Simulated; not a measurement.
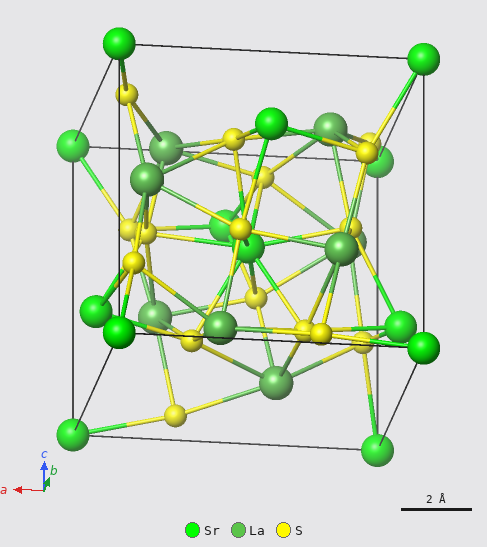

Shown here is a ball-and-stick view of the crystal, taken from a general direction. The frame is the conventional unit cell; atoms at its boundary are shown with their periodic copies.

SrLa$_{2}$S$_{4}$, space group I-42d (No. 122), a = 8.83 Å, b = 8.83 Å, c = 8.79 Å, α = 90.00°, β = 90.00°, γ = 90.00°.

Level of theory: DFT, PBE with spin-orbit coupling, plane waves, PAW. Settings were a kinetic-energy cutoff of 420 eV, k-points about 0.25 Å⁻¹ apart, no moments seeded, so the run stays non-magnetic, spinor wavefunctions.

Question: Metal or not?

Answer: A semiconductor at this level, with a gap of 2.20 eV, direct.

Question: Under what pressure is the structure?

Answer: The computed pressure is 0.0 GPa, close to zero.

Origin of the cell: a structure listed in the Materials Project. Earlier steps of the study may have refined or changed the cell and positions. It was the input of a calculation with the program.

Time and hardware: the run behind this (14 atoms in its input) needed 24 s on one NVIDIA H100 GPU, with 2 threads of AMD EPYC 7R13 (Zen 3). The host was shared, so the time is rough. The program was a development build.
